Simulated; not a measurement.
**Geometry relaxation, with input and output: Hf8Si7O32 (charge −2) (part 1 of 4)**

Hf8Si7O32 (defect cell, 47 atoms in the cell, total charge −2), computed with DFT PBE, scalar-relativistic, plane waves, PAW, spin-polarised.

The structure derives from an entry of the Crystallography Open Database. It belongs to a series of runs on one base structure; here: Si vacancy (site b), charge -2, atoms relaxed at the host's cell.

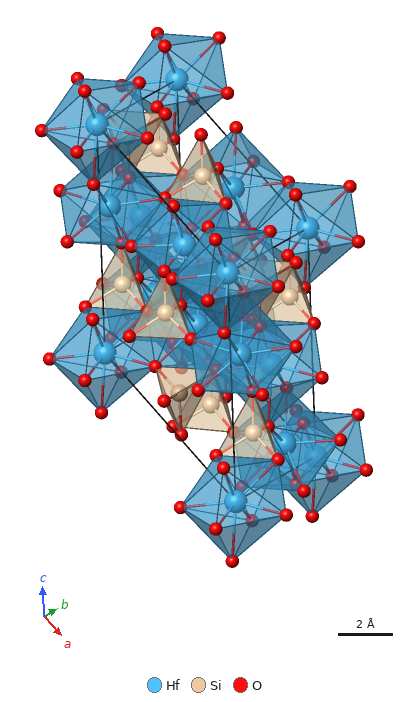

*The structure as given in the input (polyhedral view of the cell of the calculation, seen slightly off an axis; polyhedra are completed across the faces of the cell).*

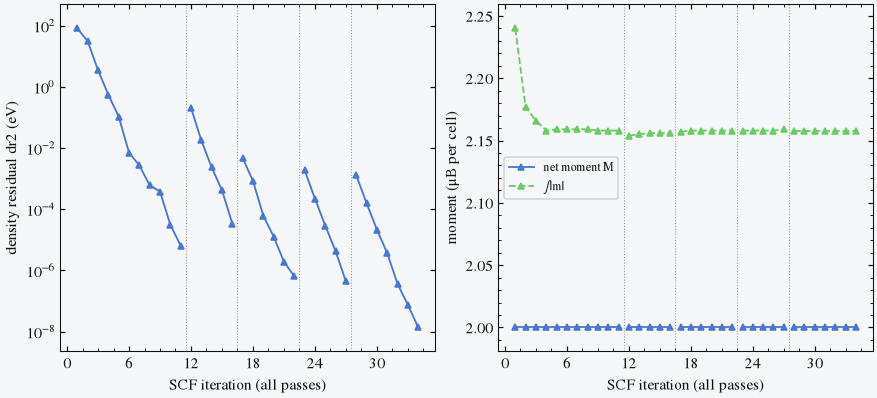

*Convergence of the self-consistent field: density residual dr2 and magnetic moment against the SCF iteration. The dotted lines part the SCF passes of the relaxation: geometry steps, rejected trials and re-solves on a re-selected basis.*

The 5 passes take 5 to 11 iterations each, 34 in all. The net moment stays at 2.0 μB per cell.

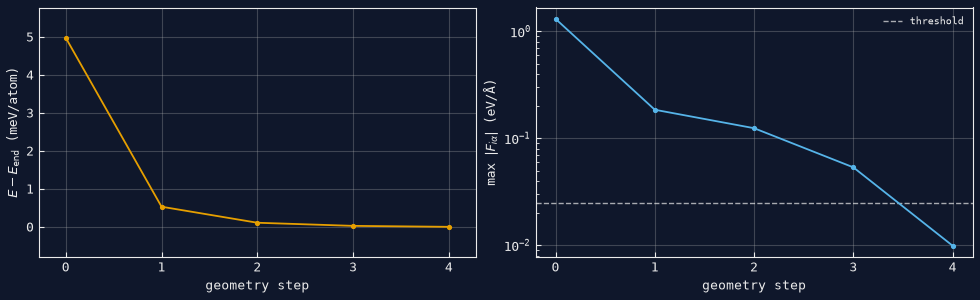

*Progress of the relaxation, step by step (the first geometry is step 0 here and step 1 in the log).*

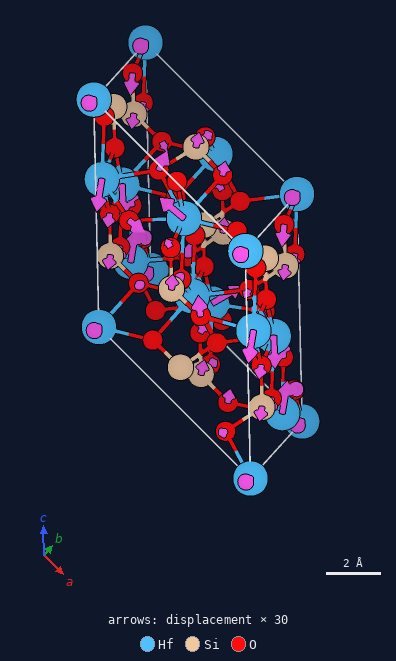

*The starting structure with the displacements as pink arrows, magnified 30 times (ball-and-stick view of the cell of the calculation, seen slightly off an axis).*

Over 4 geometry steps the energy falls by 5.0 meV per atom. The largest force component goes from 1.3 to 0.0099 eV/Å. The largest moves, 0.048 Å, are those of Hf2 and Hf4. Largest moves by element: Hf 0.048 Å, O 0.030 Å, Si 0.022 Å. The cell stays as it was. Among the contacts that change: Hf5–O32 2.065 → 2.011 Å, Hf2–O22 2.343 → 2.386 Å, Hf5–O42 2.126 → 2.161 Å, Hf2–O18 2.151 → 2.178 Å. Among the angles that change: Hf4–O47–Hf8 108.5° → 105.6°. (Atoms are counted from 1 in the order of the input.)

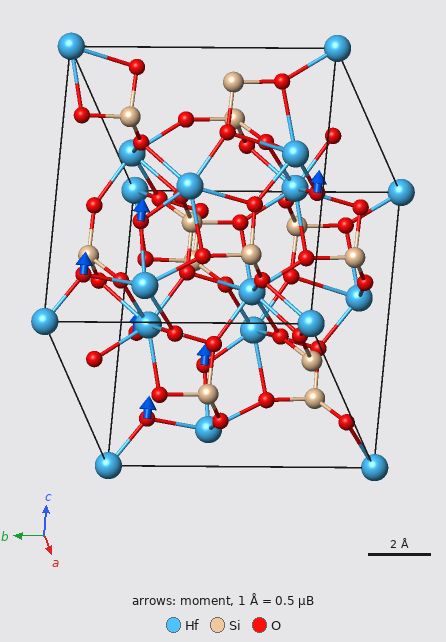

*Magnetic moments of the sites as blue arrows (ball-and-stick view of the cell of the calculation, seen at an oblique angle); small moments hardly show. The run is collinear, so the axis drawn is arbitrary.*

Site moments: O20, O28, O32, O40 (0.38 μB). They are counted near the atoms and needn't add up to the moment of the cell. Atoms are counted from 1 in the order of the input.

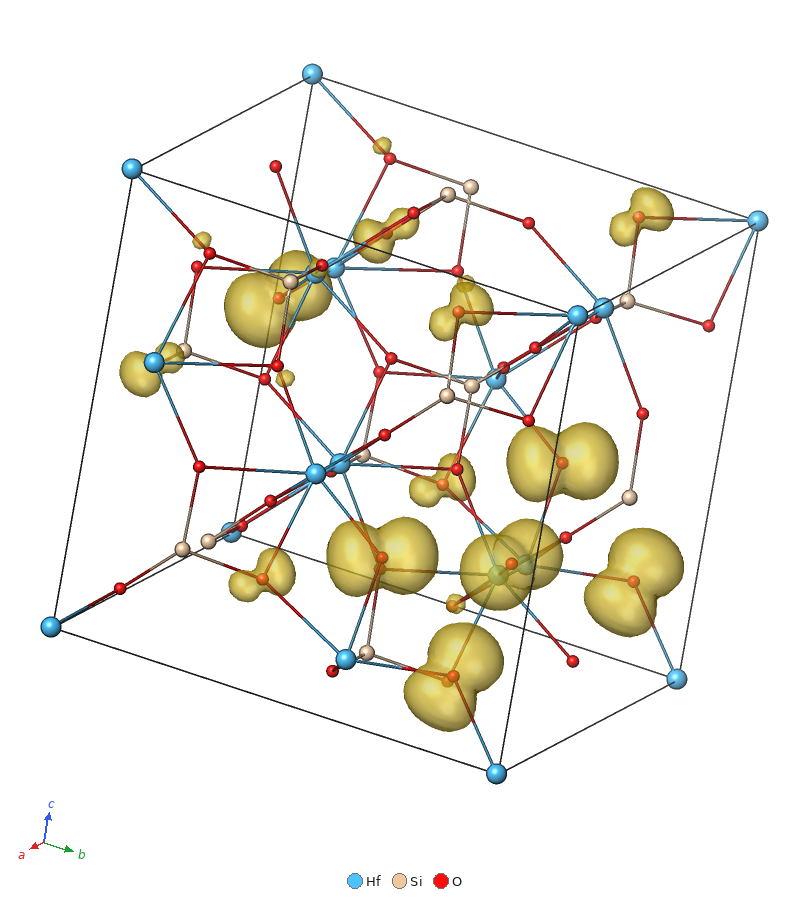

*Isosurface of the spin density at +0.03 e/Å³ (yellow), seen slightly off an axis. Sticks mark near contacts. The outline is the calculation cell.*

The cell of the calculation (47 atoms) carries 2.0 μB net. The plotted fields are those of the smooth pseudo-waves, so they aren't physical inside the PAW spheres.

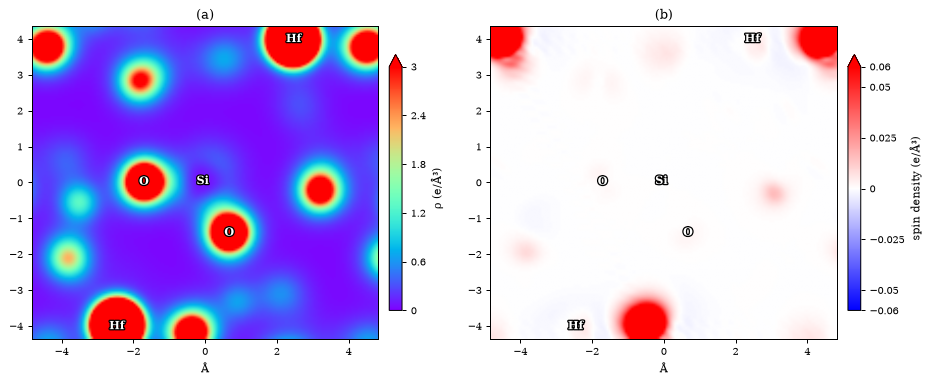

*(a) valence electron density; (b) magnetisation density (up minus down) on the (010) plane of the calculation cell.*

The section cuts through Hf, Si and O sites. Si–O (1.63 Å): ρ is about 1.2 e/Å³ halfway. Away from the nuclei the density in this plane falls to 0.02 e/Å³ at its lowest. The cell of the calculation (47 atoms) carries 2.0 μB net.

The input and output of the run follow.

The input
```yaml
crystal:
  lattice:
    - [0.0, 6.6454904175, -6.014447552]
    - [-6.6454904175, 0.0, 6.014447552]
    - [6.6454904175, 0.0, 6.014447552]
  atoms:
    - { symbol: Hf, position: [0.5, 0.375, 0.375] }
    - { symbol: Hf, position: [0.0, 0.1199518467, 0.6199518467] }
    - { symbol: Hf, position: [0.5, 0.875, 0.875] }
    - { symbol: Hf, position: [0.0, 0.6300481533, 0.1300481533] }
    - { symbol: Hf, position: [0.5013702639, 0.2498993476, 0.7498993476] }
    - { symbol: Hf, position: [0.0, 0.0014709163, 0.0001006524] }
    - { symbol: Hf, position: [0.4986297361, 0.7485290837, 0.2485290837] }
    - { symbol: Hf, position: [0.0, 0.5001006524, 0.5014709163] }
    - { symbol: Si, position: [0.5, 0.625, 0.625] }
    - { symbol: Si, position: [1.0, 0.375, 0.875] }
    - { symbol: Si, position: [0.5, 0.125, 0.125] }
    - { symbol: Si, position: [0.4966689037, -0.00141276, 0.49858724] }
    - { symbol: Si, position: [0.0, 0.75141276, 0.7480816638] }
    - { symbol: Si, position: [0.5033310963, 0.5019183362, 0.0019183362] }
    - { symbol: Si, position: [0.0, 0.2480816638, 0.25141276] }
    - { symbol: O, position: [0.319111328, 0.8166875835, 0.3166875835] }
    - { symbol: O, position: [0.8154173767, 0.5684723592, 0.5661016493] }
    - { symbol: O, position: [0.3142445421, 0.3198548503, 0.8198548503] }
    - { symbol: O, position: [0.8154173767, 0.0661016493, 0.0684723592] }
    - { symbol: O, position: [0.0, 0.6728553673, 0.3652714722], spin: 0.5 }
    - { symbol: O, position: [0.5036649903, 0.4445096038, 0.6277351122] }
    - { symbol: O, position: [0.0, 0.1932569645, 0.8783188978] }
    - { symbol: O, position: [0.4963350097, 0.9408446135, 0.1240701219] }
    - { symbol: O, position: [0.1845826233, 0.2506842726, 0.2530549825] }
    - { symbol: O, position: [0.6857554579, 0.0056103082, 0.5056103082] }
    - { symbol: O, position: [0.1845826233, 0.7530549825, 0.7506842726] }
    - { symbol: O, position: [0.680888672, 0.4975762555, -0.0024237445] }
    - { symbol: O, position: [0.0, 0.8652714722, 0.1728553673], spin: 0.5 }
    - { symbol: O, position: [0.4963350097, 0.6240701219, 0.4408446135] }
    - { symbol: O, position: [1.0, 0.3783188978, 0.6932569645] }
    - { symbol: O, position: [0.5036649903, 0.1277351122, 0.9445096038] }
    - { symbol: O, position: [0.1924161049, 0.0771446327, 0.5771446327], spin: 0.5 }
    - { symbol: O, position: [0.6832255084, 0.8091553865, 0.8054903962] }
    - { symbol: O, position: [0.1850619333, 0.5567430355, 0.0567430355] }
    - { symbol: O, position: [0.6832255084, 0.3054903962, 0.3091553865] }
    - { symbol: O, position: [1.0, 0.2524237445, 0.4333124165] }
    - { symbol: O, position: [0.4976292902, 0.9969450175, 0.6815276408] }
    - { symbol: O, position: [1.0, 0.7443896918, 0.9301451497] }
    - { symbol: O, position: [0.5023707098, 0.4993157274, 0.1838983507] }
    - { symbol: O, position: [0.8075838951, 0.8847285278, 0.3847285278], spin: 0.5 }
    - { symbol: O, position: [0.3167744916, 0.6222648878, 0.6259298781] }
    - { symbol: O, position: [0.8149380667, 0.3716811022, 0.8716811022] }
    - { symbol: O, position: [0.3167744916, 0.1259298781, 0.1222648878] }
    - { symbol: O, position: [0.4976292902, 0.1815276408, 0.4969450175] }
    - { symbol: O, position: [0.0, 0.9333124165, 0.7524237445] }
    - { symbol: O, position: [0.5023707098, 0.6838983507, 0.9993157274] }
    - { symbol: O, position: [0.0, 0.4301451497, 0.2443896918] }
  host:
    lattice:
      - [-3.3227452087, 3.3227452087, 3.007223776]
      - [3.3227452087, -3.3227452087, 3.007223776]
      - [3.3227452087, 3.3227452087, -3.007223776]
    atoms:
      - { symbol: Hf, position: [0.75, 0.25, 0.5] }
      - { symbol: Hf, position: [0.0, 0.0, 0.0] }
      - { symbol: Si, position: [0.25, 0.75, 0.5] }
      - { symbol: Si, position: [0.5, 0.5, 0.0] }
      - { symbol: O, position: [0.1347369476, 0.3189317719, 0.8158051757] }
      - { symbol: O, position: [0.0689317719, 0.7531265962, 0.6841948243] }
      - { symbol: O, position: [0.5031265962, 0.3189317719, 0.1841948243] }
      - { symbol: O, position: [0.0689317719, 0.3847369476, 0.3158051757] }
      - { symbol: O, position: [0.6152630524, 0.9310682281, 0.6841948243] }
      - { symbol: O, position: [0.6810682281, 0.8652630524, 0.1841948243] }
      - { symbol: O, position: [0.2468734038, 0.9310682281, 0.3158051757] }
      - { symbol: O, position: [0.6810682281, 0.4968734038, 0.8158051757] }
total_charge: -2
basis:
  ecutwfc: 420
  xc_grid: 2
kpoints:
  mp_grid: { grid: [2, 2, 2], shift: [0.5, 0.5, 0.5] }
hamiltonian:
  xc: pbe
scf:
  occupations: { method: gaussian, width: 0.01 }
output:
  forces: true
  stress: false
  eigenvalues: true
  populations: true
  charged_corrections:
    defect_position: [1.0, 0.875, 0.375]
    epsilon: [[12.6905, 0.0, 0.0], [0.0, 12.6905, 0.0], [0.0, 0.0, 12.4803]]
  write_density: true
  write_potential: true
  elf: true
  volumetric_format: npy
magnetization:
  spin_polarized: true
relax:
  adjacent_minimum: "off"
  f_tol: 0.025
  max_steps: 45
```

Launch command:
```bash
dft run input.yaml --threads 4 --pin off --max-ram 10240MiB --backend cpu --events-out ev --progress --plain --runs-dir out
```

What the program printed
```
Engine: dft, x86_64-unknown-linux-gnu
Pseudopotentials: kind: paw
Pseudopotential: Hf, paw, valence charge 26, recommended cutoff 420 eV (normal), Hf.paw
Pseudopotential: Si, paw, valence charge 4, recommended cutoff 420 eV (normal), Si.paw
Pseudopotential: O, paw, valence charge 6, recommended cutoff 420 eV (normal), O.paw
Functional definition: PBE
  parameter kappa = 0.804
  parameter beta = 0.06672455060314922
  exchange = pbe_x(kappa = kappa, mu = beta*pi^2/3)
  correlation = pbe_c(beta = beta)
Crystal: 47 atoms, lattice volume = 531.227 Å³
Basis set: ecut = 420 eV, 10349 PW (Γ), exchange–correlation on 120×120×120 points (8 copies of the dense FFT grid, shifted against one another)
Bands: 263, of which v1, the nominal top of the filled ones, is band 215 counted from 1 (214 counted from 0)
Symmetry: 8 space group operations
Space group: I-42m (ITA 121), of the structure as read, at distance tolerance 8.1e-5 Å
Magnetic group: BNS 121.327 (UNI 987), of the structure as read, at distance tolerance 8.1e-5 Å
k-points: 3 of 8 (time reversal used)
Non-local potential: Hf, projectors of the file, l = 0: 3, l = 1: 2, l = 2: 2, l = 3: 3
Non-local potential: Si, projectors of the file, l = 0: 2, l = 1: 2, l = 2: 2
Non-local potential: O, projectors of the file, l = 0: 2, l = 1: 2, l = 2: 1
PAW form: soft (Blöchl's): semilocal exchange-correlation on the pseudo side does not see the compensation charge
PAW one-centre angular grid: Hf, 590 points (default); XC on 64 Gauss nodes
PAW one-centre angular grid: Si, 110 points (default); XC on 64 Gauss nodes
PAW one-centre angular grid: O, 110 points (default); XC on 64 Gauss nodes
Initial density: superposition of atomic densities (chi_scale 0.1, normalization cell, long waves kept (reshape's long-wave potential 0.05 eV rms))
Starting moments: Σ|m| = 2 μB on 4 of 47 sites
Initial wavefunctions: pseudopotential atomic-orbital guess
Functional: x = pbe(κ = 0.804, μ = 0.2195149727645171), c = pbe(β = 0.06672455060314922)
SCF iter   1: F=—  HF=-148436.684882 eV  |F-HF|=—  |Δ(HF+E_count)|=         —  Δρ=4.97e-2 (↑4.79e-2 ↓4.97e-2)  dr2=8.13e1  dr2_m=3.24e-1  M=2.000 μB ∫|m|=2.240 μB  β_m=0.30  ethr=3.10e-3  ⟨swp⟩=6.0  Hψ=5409  notcnv=0  defer=177
Mixer restart at iter 1: flushing history
preconditioner: auto → Resta (q_TF=auto, 2.634 Å⁻¹)  ε∞=5.1  [insulator: Δε(μ)=0.090 eV  Ē_g=15.170 eV  σ=0.010 eV  W_gap=1.00  n_scr=160 (ndim 8)  ℏωp=30.8 eV  f_vac=0.010  D(μ)=0.00/eV (n_scr^D=0)  ε∞_Penn≈5.1]
spin=Collinear: Resta preconditioning applied to the charge; magnetization (m = ρ↑ − ρ↓) channel mixes plain (no charge-response kernel on spin).
SCF iter   2: F=—  HF=-148420.980563 eV  |F-HF|=—  |Δ(HF+E_count)|=    1.57e1  Δρ=3.16e-2 (↑3.01e-2 ↓3.16e-2)  dr2=3.09e1  dr2_m=1.94e-1  M=2.000 μB ∫|m|=2.177 μB  β_m=0.50  ethr=3.10e-3  ⟨swp⟩=3.0  Hψ=3882  notcnv=0  defer=252
SCF iter   3: F=—  HF=-148416.311400 eV  |F-HF|=—  |Δ(HF+E_count)|=    4.67e0  Δρ=1.23e-2 (↑1.14e-2 ↓1.23e-2)  dr2=3.51e0  dr2_m=2.18e-2  M=2.000 μB ∫|m|=2.166 μB  β_m=0.54  ethr=3.10e-3  ⟨swp⟩=3.0  Hψ=3051  notcnv=0  defer=252
SCF iter   4: F=—  HF=-148416.771123 eV  |F-HF|=—  |Δ(HF+E_count)|=   4.60e-1  Δρ=5.04e-3 (↑5.04e-3 ↓5.04e-3)  dr2=5.49e-1  dr2_m=1.65e-3  M=2.000 μB ∫|m|=2.158 μB  β_m=0.63  ethr=8.16e-4  ⟨swp⟩=3.0  Hψ=3019  notcnv=0  defer=252
SCF iter   5: F=—  HF=-148416.814141 eV  |F-HF|=—  |Δ(HF+E_count)|=   4.30e-2  Δρ=1.98e-3 (↑1.96e-3 ↓1.98e-3)  dr2=1.07e-1  dr2_m=1.88e-4  M=2.000 μB ∫|m|=2.159 μB  β_m=0.76  ethr=1.28e-4  ⟨swp⟩=2.0  Hψ=2675  notcnv=0  defer=257
SCF iter   6: F=—  HF=-148416.825954 eV  |F-HF|=—  |Δ(HF+E_count)|=         —  Δρ=6.58e-4 (↑5.94e-4 ↓6.58e-4)  dr2=7.10e-3  dr2_m=1.18e-4  M=2.000 μB ∫|m|=2.159 μB  β_m=0.76  ethr=2.49e-5  ⟨swp⟩=2.5  Hψ=2973  notcnv=0  defer=257
Mixer restart at iter 6: flushing history
SCF iter   7: F=—  HF=-148416.832217 eV  |F-HF|=—  |Δ(HF+E_count)|=   6.26e-3  Δρ=3.89e-4 (↑3.89e-4 ↓3.85e-4)  dr2=2.71e-3  dr2_m=3.04e-5  M=2.000 μB ∫|m|=2.159 μB  β_m=0.70  ethr=1.65e-6  ⟨swp⟩=3.0  Hψ=2986  notcnv=0  defer=256
SCF iter   8: F=—  HF=-148416.831713 eV  |F-HF|=—  |Δ(HF+E_count)|=   5.03e-4  Δρ=1.61e-4 (↑1.57e-4 ↓1.61e-4)  dr2=6.11e-4  dr2_m=1.25e-5  M=2.000 μB ∫|m|=2.159 μB  β_m=0.74  ethr=6.29e-7  ⟨swp⟩=2.0  Hψ=2867  notcnv=0  defer=256
SCF iter   9: F=—  HF=-148416.831850 eV  |F-HF|=—  |Δ(HF+E_count)|=   1.36e-4  Δρ=1.43e-4 (↑1.43e-4 ↓1.43e-4)  dr2=3.78e-4  dr2_m=6.09e-7  M=2.000 μB ∫|m|=2.158 μB  β_m=0.66  ethr=1.42e-7  ⟨swp⟩=2.0  Hψ=2855  notcnv=0  defer=256
SCF iter  10: F=—  HF=-148416.831940 eV  |F-HF|=—  |Δ(HF+E_count)|=   8.98e-5  Δρ=3.25e-5 (↑3.25e-5 ↓3.21e-5)  dr2=3.11e-5  dr2_m=5.68e-8  M=2.000 μB ∫|m|=2.158 μB  β_m=0.83  ethr=8.80e-8  ⟨swp⟩=2.0  Hψ=2507  notcnv=0  defer=256
SCF iter  11: F=-148416.831963 eV  HF=-148416.831963 eV  |F-HF|=9.35e-8  |Δ(HF+E_count)|=   2.30e-5  Δρ=1.57e-5 (↑1.57e-5 ↓1.53e-5)  dr2=6.45e-6  dr2_m=4.89e-9  M=2.000 μB ∫|m|=2.158 μB  ethr=3.63e-9  ⟨swp⟩=16.0  Hψ=15015  notcnv=0
SCF 1 converged in 11 iterations: F = -148416.831963 eV  dr2 = 6.45e-6
  greatest PAW one-centre occupation: 0.999 electrons in one spin orbital (limit 2), on the Hf atom at site 2 (counted from 0), in its partial waves of l = 0
relax step   1: F+E_penalty+E_count = -148416.83196250 eV  Δ(F+E_penalty+E_count) = +0.000e0 eV  max|allowed force component| = 1.313e0 eV/Å  Δτ_max = 0.0000 Å  (11 SCF iters, dr2 threshold 1.56e-5 eV, accepted)
Initial density: handed on by an earlier stage of this run
Starting moments: Σ|m| = 2 μB on 4 of 47 sites; this step starts from the density that it was given
Initial wavefunctions: those handed on with the density
iter 1 solved again at ethr=5.00e-5 eV; its pass at ethr=3.10e-3 eV (dr2=2.15e-1 eV) is discarded
SCF iter   1: F=—  HF=-148417.079307 eV  |F-HF|=—  |Δ(HF+E_count)|=         —  Δρ=4.80e-3 (↑4.10e-3 ↓4.80e-3)  dr2=2.08e-1  dr2_m=1.18e-2  M=2.000 μB ∫|m|=2.154 μB  β_m=0.65  ethr=5.00e-5  ⟨swp⟩=2.0  Hψ=4532  notcnv=0  defer=259
preconditioner: auto → Resta (q_TF=auto, 2.634 Å⁻¹)  ε∞=4.6  [insulator: Δε(μ)=0.062 eV  Ē_g=17.372 eV  σ=0.010 eV  W_gap=1.00  n_scr=160 (ndim 8)  ℏωp=32.8 eV  f_vac=0.063  D(μ)=0.00/eV (n_scr^D=0)  ε∞_Penn≈4.6]
spin=Collinear: Resta preconditioning applied to the charge; magnetization (m = ρ↑ − ρ↓) channel mixes plain (no charge-response kernel on spin).
SCF iter   2: F=—  HF=-148417.041124 eV  |F-HF|=—  |Δ(HF+E_count)|=   3.82e-2  Δρ=1.73e-3 (↑1.47e-3 ↓1.73e-3)  dr2=1.78e-2  dr2_m=2.32e-3  M=2.000 μB ∫|m|=2.155 μB  β_m=0.57  ethr=4.84e-5  ⟨swp⟩=2.8  Hψ=2824  notcnv=0  defer=259
SCF iter   3: F=—  HF=-148417.040527 eV  |F-HF|=—  |Δ(HF+E_count)|=   5.97e-4  Δρ=6.19e-4 (↑4.91e-4 ↓6.19e-4)  dr2=2.34e-3  dr2_m=3.20e-4  M=2.000 μB ∫|m|=2.156 μB  β_m=0.66  ethr=4.14e-6  ⟨swp⟩=2.0  Hψ=2731  notcnv=0  defer=259
SCF iter   4: F=—  HF=-148417.040899 eV  |F-HF|=—  |Δ(HF+E_count)|=   3.72e-4  Δρ=1.87e-4 (↑1.70e-4 ↓1.87e-4)  dr2=4.15e-4  dr2_m=2.66e-5  M=2.000 μB ∫|m|=2.156 μB  β_m=0.68  ethr=5.45e-7  ⟨swp⟩=2.0  Hψ=2667  notcnv=0  defer=259
SCF iter   5: F=-148417.040917 eV  HF=-148417.040917 eV  |F-HF|=3.55e-7  |Δ(HF+E_count)|=   1.78e-5  Δρ=4.56e-5 (↑4.56e-5 ↓4.28e-5)  dr2=3.41e-5  dr2_m=7.73e-7  M=2.000 μB ∫|m|=2.156 μB  ethr=2.33e-8  ⟨swp⟩=16.3  Hψ=14663  notcnv=0
SCF 2 converged in 5 iterations: F = -148417.040917 eV  dr2 = 3.41e-5
[... from here on the iterations of each SCF are left out, up to the last one ...]
```

The PBE relaxation behind this (47 atoms in its input) took 3.5 min on 4 threads of Intel Xeon Platinum 8259CL (Skylake/Cascade Lake), with a peak memory of 3.1 GiB. The machine was shared, so the time is rough. The program was a development build.
